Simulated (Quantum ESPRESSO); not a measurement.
Molecular dynamics of Al$_{2}$O$_{3}$ (part 2 of 3)

The same run, continued: Al$_{2}$O$_{3}$ (5 atoms in the cell); Kohn-Sham DFT of a periodic cell, PBE with rVV10, PseudoDojo 0.5 SR PBE stringent, no spin polarisation (Quantum ESPRESSO 7.5); cutoff 1251.72 eV, 4×4×1 k-mesh, cold smearing of 0.1 eV. The structure derives from a Materials Project entry.

Geometry of the input (Å; fractional positions):
```
2.8843  0.0000  0.0000
-1.4422  2.4979  0.0000
0.0000  0.0000  9.3368
Al 0.0017  0.9942  0.1515
Al 0.0017  0.9942  0.8515
O  0.3322  0.6706  0.2213
O  0.6656  0.3372  0.9990
O  0.3322  0.6706  0.7767
```

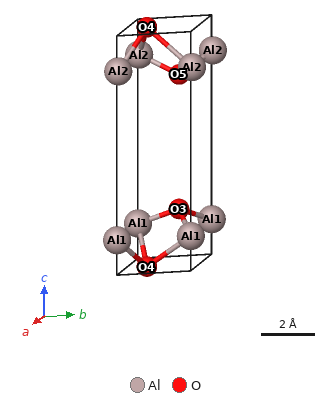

The geometry at step 10 of the log (ball-and-stick view of the cell of the calculation, seen slightly off an axis; atoms are numbered from 1 in the order of the input).

## Log, continued
```
   -15.2570 -14.6080 -14.3435  -4.0955  -3.5195  -2.5910  -1.8670  -1.7692
    -0.7859   0.1436   0.9962   1.8257  10.7036  11.3214  12.3539  13.2710
    14.0888  14.3863  14.9864

          k = 0.3750-0.2165-0.1545 (  6764 PWs)   bands (ev):

   -15.8242 -14.8140 -14.4270  -3.9861  -3.6781  -2.2319  -0.8874  -0.6958
     0.1174   0.5192   1.3048   1.4622   9.0664  10.5895  11.1651  12.1496
    13.3632  13.8963  14.5367

          k = 0.3750 0.0722-0.1545 (  6754 PWs)   bands (ev):

   -16.0813 -14.9421 -14.3382  -3.7385  -3.2697  -1.9614  -1.2652  -0.5781
    -0.0808   0.5037   1.2039   1.7022   9.6852  10.7908  11.5701  12.0564
    13.2697  13.7463  14.5015

     the Fermi energy is     3.2567 ev

!    total energy              =    -109.16385122 Ry
     estimated scf accuracy    <          5.2E-09 Ry
     smearing contrib. (-TS)   =       0.00000000 Ry
     internal energy E=F+TS    =    -109.16385122 Ry

     convergence has been achieved in   3 iterations

     Forces acting on atoms (cartesian axes, Ry/au):

     atom    1 type  1   force =     0.01670350    0.00127169    0.05535097
     atom    2 type  1   force =    -0.02492884    0.02516883   -0.02683250
     atom    3 type  2   force =    -0.02684793   -0.01329862   -0.02111774
     atom    4 type  2   force =     0.01725007    0.03032004    0.00216993
     atom    5 type  2   force =     0.01782320   -0.04346194   -0.00957067

     Total force =     0.100909     Total SCF correction =     0.000098

     Entering Dynamics:    iteration =    18
                           time      =   0.0348 pico-seconds

ATOMIC_POSITIONS (angstrom)
Al              -1.3671800300        2.5030011107        1.3632203911
Al              -1.4581614739        2.5287934500        7.9698932310
O                0.0983721826        1.6807412943        2.0762960119
O                1.3238539520        0.6608286019        9.3223140283
O               -0.0614290842        1.7408635377        7.2999297215

     kinetic energy (Ekin) =           0.00912268 Ry
     temperature           =         240.05966326 K
     Ekin + Etot (const)   =        -109.15472854 Ry

     Linear momentum :    0.0000000000    0.0000000000    0.0000000000

     second order wave-functions extrapolation
     second order charge density extrapolation

     Self-consistent Calculation

     iteration #  1     ecut=    92.00 Ry     beta= 0.50
     Davidson diagonalization with overlap
     ethr =  1.00E-06,  avg # of iterations =  4.1

     Threshold (ethr) on eigenvalues was too large:
     Diagonalizing with lowered threshold

     Davidson diagonalization with overlap
     ethr =  4.41E-10,  avg # of iterations =  5.6

     total energy              =    -109.16235752 Ry
     estimated scf accuracy    <       0.00000014 Ry

     iteration #  2     ecut=    92.00 Ry     beta= 0.50
     Davidson diagonalization with overlap
     ethr =  5.88E-10,  avg # of iterations =  2.0

     total energy              =    -109.16235753 Ry
     estimated scf accuracy    <       0.00000003 Ry

     iteration #  3     ecut=    92.00 Ry     beta= 0.50
     Davidson diagonalization with overlap
     ethr =  1.16E-10,  avg # of iterations =  2.0

     End of self-consistent calculation

          k = 0.1250 0.2165-0.1545 (  6774 PWs)   bands (ev):

   -16.6122 -15.3184 -14.5347  -3.1911  -2.0547  -1.0614  -0.6809  -0.1333
     0.2569   0.5737   1.1283   1.8045   8.3734   9.5632  11.2319  11.8398
    13.7209  14.0433  14.3474

          k = 0.1250 0.5052-0.1545 (  6754 PWs)   bands (ev):

   -15.4077 -14.6646 -14.5145  -3.9069  -3.7648  -2.6348  -1.4106  -0.7665
    -0.0343   0.0620   0.9607   1.6522   9.3631  10.8810  11.3996  12.7033
    14.3513  14.6491  14.8230

          k = 0.1250-0.3608-0.1545 (  6754 PWs)   bands (ev):

   -15.9945 -14.9267 -14.4999  -3.5141  -2.8565  -1.9922  -1.0821  -0.7332
    -0.1668   0.2128   1.3858   1.5310   9.1919  10.5888  11.5554  12.2354
    13.4805  13.9129  14.1483

          k = 0.1250-0.0722-0.1545 (  6808 PWs)   bands (ev):

   -16.9585 -15.5701 -14.6479  -3.2787  -1.0360  -0.2053  -0.0102   0.1451
     0.5747   0.6264   1.2556   1.7665   7.2679   8.8732  10.3278  11.3238
    14.2626  14.6339  14.8966

          k = 0.3750 0.3608-0.1545 (  6754 PWs)   bands (ev):

   -15.5465 -14.6431 -14.2969  -4.6462  -3.6328  -2.1635  -1.3652  -1.2184
    -0.1718   0.2120   1.4132   1.5057  10.1877  10.7649  11.8257  12.5090
    13.5913  13.8665  14.9944

          k = 0.3750 0.6495-0.1545 (  6772 PWs)   bands (ev):

   -15.2283 -14.5234 -14.4347  -4.0689  -3.5021  -2.5632  -1.8605  -1.7736
    -0.7946   0.1402   1.0158   1.8278  10.7078  11.3185  12.3433  13.2862
    14.0928  14.3753  14.9449

          k = 0.3750-0.2165-0.1545 (  6764 PWs)   bands (ev):

   -15.7973 -14.7971 -14.4469  -3.9570  -3.6694  -2.2315  -0.9158  -0.6528
     0.1362   0.5173   1.3089   1.4772   9.1028  10.5577  11.1788  12.1422
    13.3344  13.8508  14.5315

          k = 0.3750 0.0722-0.1545 (  6754 PWs)   bands (ev):

   -16.0535 -14.9328 -14.3529  -3.7075  -3.2519  -1.9546  -1.2899  -0.5415
    -0.0663   0.4836   1.2052   1.7130   9.6948  10.7944  11.5522  12.0535
    13.2855  13.7291  14.5216

     the Fermi energy is     3.2621 ev

!    total energy              =    -109.16235754 Ry
     estimated scf accuracy    <          7.4E-09 Ry
     smearing contrib. (-TS)   =       0.00000000 Ry
     internal energy E=F+TS    =    -109.16235754 Ry

     convergence has been achieved in   3 iterations

     Forces acting on atoms (cartesian axes, Ry/au):

     atom    1 type  1   force =     0.01594160    0.00608547    0.04790073
     atom    2 type  1   force =    -0.03803906    0.03138222   -0.02702943
     atom    3 type  2   force =    -0.02458570   -0.01822939   -0.01932560
     atom    4 type  2   force =     0.01553733    0.03244177    0.01108325
     atom    5 type  2   force =     0.03114583   -0.05168007   -0.01262895

     Total force =     0.110794     Total SCF correction =     0.000156

     Entering Dynamics:    iteration =    19
                           time      =   0.0368 pico-seconds

ATOMIC_POSITIONS (angstrom)
Al              -1.3612296295        2.4998862732        1.3702740134
Al              -1.4577489505        2.5290120433        7.9691931481
O                0.0980677590        1.6845003031        2.0755387422
O                1.3253558461        0.6568167606        9.3138899081
O               -0.0733573023        1.7460007390        7.2983961902

     kinetic energy (Ekin) =           0.00765253 Ry
     temperature           =         201.37312555 K
     Ekin + Etot (const)   =        -109.15470501 Ry

     Linear momentum :    0.0000000000    0.0000000000    0.0000000000

     second order wave-functions extrapolation
     second order charge density extrapolation

     Self-consistent Calculation

     iteration #  1     ecut=    92.00 Ry     beta= 0.50
     Davidson diagonalization with overlap
     ethr =  1.00E-06,  avg # of iterations =  4.0

     Threshold (ethr) on eigenvalues was too large:
     Diagonalizing with lowered threshold

     Davidson diagonalization with overlap
     ethr =  1.96E-09,  avg # of iterations =  4.6

     total energy              =    -109.16119671 Ry
     estimated scf accuracy    <       0.00000032 Ry

     iteration #  2     ecut=    92.00 Ry     beta= 0.50
     Davidson diagonalization with overlap
     ethr =  1.31E-09,  avg # of iterations =  2.0

     total energy              =    -109.16119676 Ry
     estimated scf accuracy    <       0.00000011 Ry

     iteration #  3     ecut=    92.00 Ry     beta= 0.50
     Davidson diagonalization with overlap
     ethr =  4.61E-10,  avg # of iterations =  2.0

     End of self-consistent calculation

          k = 0.1250 0.2165-0.1545 (  6774 PWs)   bands (ev):

   -16.5722 -15.3352 -14.5210  -3.1664  -2.0018  -1.0645  -0.6647  -0.1049
     0.2332   0.5474   1.1335   1.8270   8.3977   9.5487  11.2383  11.8445
    13.7234  14.0506  14.3635

          k = 0.1250 0.5052-0.1545 (  6754 PWs)   bands (ev):

   -15.3571 -14.6460 -14.5490  -3.8998  -3.6933  -2.6458  -1.3762  -0.7671
    -0.0225   0.0528   0.9549   1.6650   9.3954  10.8620  11.4067  12.7068
    14.3370  14.6691  14.8362

          k = 0.1250-0.3608-0.1545 (  6754 PWs)   bands (ev):

   -15.9521 -14.9452 -14.4872  -3.4944  -2.7999  -1.9971  -1.0535  -0.7326
    -0.1781   0.2142   1.3564   1.5813   9.2212  10.5752  11.5497  12.2317
    13.4502  13.9202  14.2266

          k = 0.1250-0.0722-0.1545 (  6808 PWs)   bands (ev):

   -16.9192 -15.5884 -14.6309  -3.2496  -0.9985  -0.1510  -0.0602   0.1326
     0.5342   0.6554   1.2964   1.7791   7.2967   8.8584  10.3327  11.3169
    14.2507  14.6600  14.8944

          k = 0.3750 0.3608-0.1545 (  6754 PWs)   bands (ev):

   -15.5043 -14.6453 -14.3021  -4.5942  -3.6246  -2.1716  -1.3243  -1.2011
    -0.1725   0.1961   1.3937   1.5439  10.1687  10.8214  11.8190  12.5029
    13.5630  13.9102  14.9788

          k = 0.3750 0.6495-0.1545 (  6772 PWs)   bands (ev):

   -15.1790 -14.5485 -14.4223  -4.0246  -3.4885  -2.5245  -1.8532  -1.7891
    -0.7908   0.1498   1.0187   1.8485  10.7031  11.3462  12.3268  13.3237
    14.0778  14.3848  14.8977

          k = 0.3750-0.2165-0.1545 (  6764 PWs)   bands (ev):

   -15.7560 -14.8256 -14.4211  -3.9083  -3.6664  -2.2264  -0.9330  -0.6073
     0.1117   0.5570   1.2727   1.5390   9.1524  10.5133  11.2088  12.1364
    13.3128  13.8229  14.5322

          k = 0.3750 0.0722-0.1545 (  6754 PWs)   bands (ev):

   -16.0136 -14.9492 -14.3397  -3.6589  -3.2297  -1.9551  -1.2971  -0.5159
    -0.0637   0.4810   1.1997   1.7429   9.7079  10.7915  11.5526  12.0471
    13.2922  13.7350  14.5505

     the Fermi energy is     3.2671 ev

!    total energy              =    -109.16119678 Ry
     estimated scf accuracy    <          9.4E-09 Ry
     smearing contrib. (-TS)   =       0.00000000 Ry
     internal energy E=F+TS    =    -109.16119678 Ry

     convergence has been achieved in   3 iterations

     Forces acting on atoms (cartesian axes, Ry/au):

     atom    1 type  1   force =     0.01382837    0.01022214    0.03810648
     atom    2 type  1   force =    -0.04876861    0.03549298   -0.02592173
     atom    3 type  2   force =    -0.02086589   -0.02232714   -0.01587096
     atom    4 type  2   force =     0.01376344    0.03380755    0.01933390
     atom    5 type  2   force =     0.04204269   -0.05719552   -0.01564769

     Total force =     0.119305     Total SCF correction =     0.000154

     Entering Dynamics:    iteration =    20
                           time      =   0.0387 pico-seconds

ATOMIC_POSITIONS (angstrom)
Al              -1.3548031316        2.4971233740        1.3786396054
Al              -1.4590154836        2.5304526257        7.9676006049
O                0.0965518028        1.6869629348        2.0738599597
O                1.3276568846        0.6547678811        9.3065883687
O               -0.0828444029        1.7478170066        7.2959541098

     kinetic energy (Ekin) =           0.00651543 Ry
     temperature           =         171.45083007 K
     Ekin + Etot (const)   =        -109.15468135 Ry

     Linear momentum :    0.0000000000    0.0000000000    0.0000000000

     The maximum number of steps has been reached.

     End of molecular dynamics calculation

     diffusion coefficients :
     atom     1   D =       0.00000300 cm^2/s
     atom     2   D =       0.00000148 cm^2/s
     atom     3   D =       0.00000486 cm^2/s
     atom     4   D =       0.00002016 cm^2/s
     atom     5   D =       0.00000548 cm^2/s

     < D > =       0.00000700 cm^2/s

=------------------------------------------------------------------------------=
   JOB DONE.
=------------------------------------------------------------------------------=
```

## Trajectory as extended XYZ (Å, eV, eV/Å), 15 of the 20 frames kept, from step=0 to step=19
```
5
Lattice="2.8843 0.0000 0.0000 -1.4422 2.4979 0.0000 0.0000 0.0000 9.3368" Properties=species:S:1:pos:R:3:forces:R:3 step=0 time_fs=0.0 energy=-1485.40165 temperature=300.0
Al   -1.4290    2.4833    1.4142   -0.4179   0.4126  -0.4632
Al   -1.4290    2.4833    7.9501   -0.3755   0.3715  -0.3569
O    -0.0088    1.6750    2.0665    0.4223  -0.4202   0.2663
O     1.4334    0.8424    9.3276   -0.0044   0.0096   0.2679
O    -0.0088    1.6750    7.2519    0.3754  -0.3735   0.2858
5
Lattice="2.8843 0.0000 0.0000 -1.4422 2.4979 0.0000 0.0000 0.0000 9.3368" Properties=species:S:1:pos:R:3:forces:R:3 step=1 time_fs=1.9 energy=-1485.41021 temperature=316.3
Al   -1.4233    2.4874    1.4134   -0.4929   0.2980  -0.5242
Al   -1.4352    2.4920    7.9496   -0.1107   0.1104  -0.2632
O    -0.0079    1.6708    2.0588    0.4894  -0.3104   0.4000
O     1.4241    0.8337    9.3339    0.0429   0.0086   0.1387
O     0.0005    1.6662    7.2556    0.0713  -0.1067   0.2487
5
Lattice="2.8843 0.0000 0.0000 -1.4422 2.4979 0.0000 0.0000 0.0000 9.3368" Properties=species:S:1:pos:R:3:forces:R:3 step=3 time_fs=5.8 energy=-1485.39559 temperature=288.3
Al   -1.4139    2.4967    1.4095   -0.5273  -0.0201  -0.5509
Al   -1.4477    2.5094    7.9477    0.3364  -0.4427   0.0125
O    -0.0028    1.6607    2.0461    0.4940  -0.0018   0.6011
O     1.4059    0.8166    9.3472    0.1466  -0.0009  -0.1390
O     0.0188    1.6485    7.2645   -0.4497   0.4655   0.0763
5
Lattice="2.8843 0.0000 0.0000 -1.4422 2.4979 0.0000 0.0000 0.0000 9.3368" Properties=species:S:1:pos:R:3:forces:R:3 step=4 time_fs=7.7 energy=-1485.37488 temperature=248.8
Al   -1.4103    2.5014    1.4065   -0.4923  -0.2065  -0.5105
Al   -1.4534    2.5174    7.9466    0.5018  -0.7080   0.1678
O     0.0015    1.6555    2.0418    0.4365   0.1788   0.6589
O     1.3972    0.8080    9.3536    0.2012  -0.0047  -0.2761
O     0.0267    1.6409    7.2694   -0.6472   0.7405  -0.0400
5
Lattice="2.8843 0.0000 0.0000 -1.4422 2.4979 0.0000 0.0000 0.0000 9.3368" Properties=species:S:1:pos:R:3:forces:R:3 step=5 time_fs=9.7 energy=-1485.34993 temperature=201.1
Al   -1.4074    2.5058    1.4028   -0.4330  -0.3908  -0.4336
Al   -1.4584    2.5244    7.9458    0.6271  -0.9404   0.3099
O     0.0068    1.6507    2.0389    0.3504   0.3549   0.6842
O     1.3890    0.7994    9.3593    0.2555  -0.0033  -0.4039
O     0.0332    1.6350    7.2742   -0.8001   0.9796  -0.1566
5
Lattice="2.8843 0.0000 0.0000 -1.4422 2.4979 0.0000 0.0000 0.0000 9.3368" Properties=species:S:1:pos:R:3:forces:R:3 step=7 time_fs=13.5 energy=-1485.30742 temperature=240.0
Al   -1.4031    2.5128    1.3938   -0.2764  -0.6804  -0.1739
Al   -1.4658    2.5345    7.9456    0.7769  -1.2176   0.4787
O     0.0194    1.6437    2.0377    0.1335   0.6204   0.6309
O     1.3745    0.7822    9.3677    0.3539   0.0232  -0.6076
O     0.0404    1.6302    7.2824   -0.9878   1.2544  -0.3281
5
Lattice="2.8843 0.0000 0.0000 -1.4422 2.4979 0.0000 0.0000 0.0000 9.3368" Properties=species:S:1:pos:R:3:forces:R:3 step=8 time_fs=15.5 energy=-1485.28907 temperature=204.9
Al   -1.4008    2.5163    1.3870   -0.1667  -0.8038   0.0582
Al   -1.4693    2.5389    7.9465    0.8324  -1.2688   0.5033
O     0.0289    1.6411    2.0394   -0.0186   0.7211   0.5384
O     1.3656    0.7703    9.3714    0.4120   0.0591  -0.7110
O     0.0418    1.6316    7.2870   -1.0592   1.2924  -0.3889
5
Lattice="2.8843 0.0000 0.0000 -1.4422 2.4979 0.0000 0.0000 0.0000 9.3368" Properties=species:S:1:pos:R:3:forces:R:3 step=10 time_fs=19.4 energy=-1485.28022 temperature=299.5
Al   -1.3968    2.5200    1.3740    0.0194  -0.8624   0.5625
Al   -1.4728    2.5426    7.9502    0.8583  -1.0952   0.3671
O     0.0474    1.6408    2.0461   -0.2788   0.7250   0.2753
O     1.3508    0.7470    9.3739    0.4980   0.1664  -0.8210
O     0.0373    1.6428    7.2935   -1.0969   1.0661  -0.3838
5
Lattice="2.8843 0.0000 0.0000 -1.4422 2.4979 0.0000 0.0000 0.0000 9.3368" Properties=species:S:1:pos:R:3:forces:R:3 step=11 time_fs=21.3 energy=-1485.28585 temperature=309.9
Al   -1.3943    2.5204    1.3668    0.1165  -0.8010   0.8723
Al   -1.4732    2.5424    7.9535    0.8154  -0.8636   0.1966
O     0.0583    1.6434    2.0516   -0.4117   0.6271   0.0848
O     1.3432    0.7327    9.3724    0.5317   0.2518  -0.8266
O     0.0304    1.6541    7.2961   -1.0520   0.7858  -0.3272
5
Lattice="2.8843 0.0000 0.0000 -1.4422 2.4979 0.0000 0.0000 0.0000 9.3368" Properties=species:S:1:pos:R:3:forces:R:3 step=12 time_fs=23.2 energy=-1485.29206 temperature=321.5
Al   -1.3916    2.5197    1.3607    0.2010  -0.6951   1.1478
Al   -1.4725    2.5410    7.9570    0.7201  -0.5947  -0.0008
O     0.0682    1.6474    2.0573   -0.5211   0.4860  -0.1001
O     1.3368    0.7191    9.3691    0.5503   0.3442  -0.7865
O     0.0211    1.6672    7.2981   -0.9503   0.4596  -0.2604
5
Lattice="2.8843 0.0000 0.0000 -1.4422 2.4979 0.0000 0.0000 0.0000 9.3368" Properties=species:S:1:pos:R:3:forces:R:3 step=14 time_fs=27.1 energy=-1485.29336 temperature=323.5
Al   -1.3854    2.5158    1.3535    0.3370  -0.4096   1.5108
Al   -1.4683    2.5363    7.9638    0.3371  -0.0405  -0.3864
O     0.0844    1.6582    2.0676   -0.6690   0.1425  -0.4018
O     1.3278    0.6943    9.3573    0.5421   0.5360  -0.5616
O    -0.0035    1.6956    7.3003   -0.5472  -0.2285  -0.1611
5
Lattice="2.8843 0.0000 0.0000 -1.4422 2.4979 0.0000 0.0000 0.0000 9.3368" Properties=species:S:1:pos:R:3:forces:R:3 step=15 time_fs=29.0 energy=-1485.28466 temperature=306.7
Al   -1.3817    2.5129    1.3529    0.3868  -0.2554   1.5697
Al   -1.4654    2.5337    7.9665    0.0493   0.2154  -0.5360
O     0.0903    1.6643    2.0715   -0.7053  -0.0320  -0.4958
O     1.3252    0.6836    9.3494    0.5180   0.6269  -0.3832
O    -0.0179    1.7095    7.3008   -0.2488  -0.5548  -0.1547
5
Lattice="2.8843 0.0000 0.0000 -1.4422 2.4979 0.0000 0.0000 0.0000 9.3368" Properties=species:S:1:pos:R:3:forces:R:3 step=16 time_fs=31.0 energy=-1485.26951 temperature=277.6
Al   -1.3774    2.5097    1.3543    0.4195  -0.1061   1.5389
Al   -1.4625    2.5314    7.9685   -0.2860   0.4466  -0.6383
O     0.0946    1.6703    2.0743   -0.7135  -0.1953  -0.5441
O     1.3237    0.6744    9.3406    0.4843   0.7094  -0.1726
O    -0.0329    1.7221    7.3010    0.0958  -0.8546  -0.1840
5
Lattice="2.8843 0.0000 0.0000 -1.4422 2.4979 0.0000 0.0000 0.0000 9.3368" Properties=species:S:1:pos:R:3:forces:R:3 step=18 time_fs=34.8 energy=-1485.22954 temperature=201.4
Al   -1.3672    2.5030    1.3632    0.4099   0.1565   1.2316
Al   -1.4582    2.5288    7.9699   -0.9780   0.8069  -0.6950
O     0.0984    1.6807    2.0763   -0.6321  -0.4687  -0.4969
O     1.3239    0.6608    9.3223    0.3995   0.8341   0.2850
O    -0.0614    1.7409    7.2999    0.8008  -1.3287  -0.3247
5
Lattice="2.8843 0.0000 0.0000 -1.4422 2.4979 0.0000 0.0000 0.0000 9.3368" Properties=species:S:1:pos:R:3:forces:R:3 step=19 time_fs=36.8 energy=-1485.21374 temperature=171.5
Al   -1.3612    2.4999    1.3703    0.3555   0.2628   0.9798
Al   -1.4577    2.5290    7.9692   -1.2539   0.9126  -0.6665
O     0.0981    1.6845    2.0755   -0.5365  -0.5741  -0.4081
O     1.3254    0.6568    9.3139    0.3539   0.8692   0.4971
O    -0.0734    1.7460    7.2984    1.0810  -1.4706  -0.4023
```

Cost: the Quantum ESPRESSO run behind this (5 atoms in its input) took 2.6 min (wall time) on one thread of Intel Xeon Platinum 8375C (Ice Lake). The command was `OMP_NUM_THREADS=1 pw.x -in pw.in > pw.out`. The host was shared, so the time is rough.
